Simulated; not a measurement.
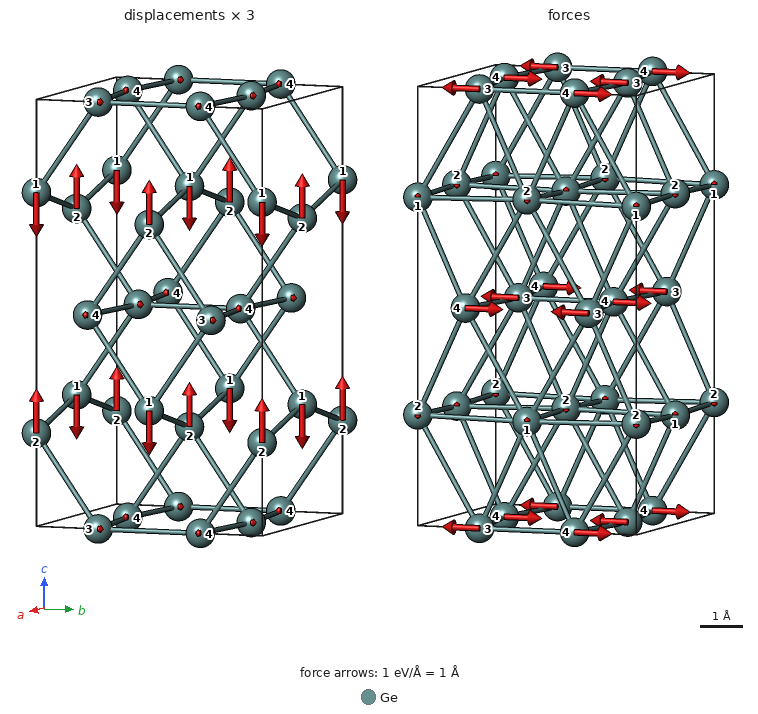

Left: crystalline Ge (set up in Fmmm) in its unrelaxed database cell, with red arrows for the displacements applied to it (without the part that the change of the cell carries along). Right: the displaced structure with the computed forces. Besides, the cell is strained by +2.9 % along c, −3.0 % along a, −3.2 % along b (volume −3.4 %). A ball-and-stick model of the conventional cell (4 times the calculation's cell), seen slightly off an axis. Lengths and directions refer to the drawn axes.

Level of theory: DFT PBE, scalar-relativistic, plane waves, PAW. Set-up: plane-wave cutoff 420 eV; k-point mesh 12 × 12 × 12; occupations gaussian; smearing width 0.1 eV; no spin polarisation.

### Describe the distortion and the response.

Atoms are displaced by up to 0.36 Å (root mean square over those that move 0.26 Å) relative to the cell: Ge2 0.36 Å along +c. No relaxation follows. Near-neighbour distances before and after: Ge–Ge 2.734 → 3.089 Å, Ge–Ge 3.166 → 2.877 Å, Ge–Ge 2.614 → 2.433 Å, Ge–Ge 2.958 → 2.794 Å. The space group stays Fmmm (No. 69). Energy change: +75.3 meV per atom. The pressure goes from 0.0 to 4.8 GPa. The principal stresses (compression positive) are 8.6 GPa along a, 6.7 GPa along b, −0.9 GPa along c. The largest forces, 0.98 eV/Å, act on Ge3 and Ge4; on Ge3 it points along −b. The forces have little in common with the displacements (cosine −0.24). It is metallic before and after.

Of two timed runs behind this (PBE single point; inputs of 4 atoms), the shorter took 20 s of wall time and the longer 30 s, on one thread (processor not recorded). Launch command: `dft run input.yaml --threads 1 --pin off --max-ram 1331MiB --backend cpu --events-out ev --progress --plain --runs-dir out`. The program was a development build.
